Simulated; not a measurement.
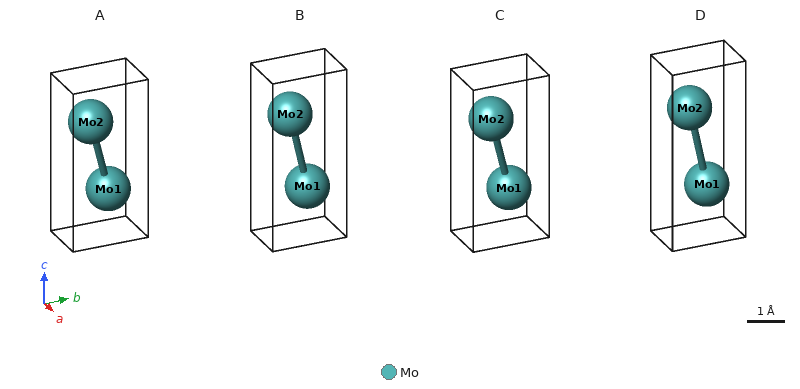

4 geometries from one relaxation of crystalline Mo (a generated structure, set up in P6_3/mmc) (coarse preliminary run), in shuffled order. The picture is a ball-and-stick view of the cell of the calculation, seen slightly off an axis.

Case: Ru → Mo on all its sites, cell and atoms relaxed.

Theory: DFT r2SCAN, scalar-relativistic, plane waves, PAW. Set-up: plane-wave cutoff 500 eV; k-point mesh 12 × 12 × 4; occupations gaussian; smearing width 0.1 eV; no spin polarisation; cell and atoms relaxed; force threshold 0.05 eV/Å; at most 60 steps.

Q: Put them in the order of the run, from the start to the converged end.

A: A, C, B, D. They are steps 0, 3, 4, 8, at +106 meV per atom, +75.7 meV per atom, +40.5 meV per atom relative to the last. No atom moves by more than 0.005 Å relative to the cell. The drawn cell changes as follows: a = b 2.803 → 2.730 Å (−2.6 %), c 4.425 → 4.937 Å (+11.6 %); the volume changes by +5.9 %. Some distances before and after: Mo1–Mo2 2.741 → 2.929 Å, Mo1–Mo1 2.803 → 2.730 Å. The space group stays P6_3/mmc (No. 194). Over 5 accepted moves (8 points after the start) the energy falls by 106 meV per atom. All forces vanish by symmetry, so only the cell relaxes. The pressure goes from 12.87 to 0.15 GPa. The line search rejected the trial steps at points 1, 6 of the run, counted from 0. At 1 point the geometry stayed and the basis and grid were re-selected for the new cell (energy shift of 0.7 meV per atom at most each time). Cost: 65 s on 1 thread of Intel(R) Xeon(R) Processor @ 2.50GHz (Skylake/Cascade Lake), with other jobs on the host, peak memory 0.45 GiB.
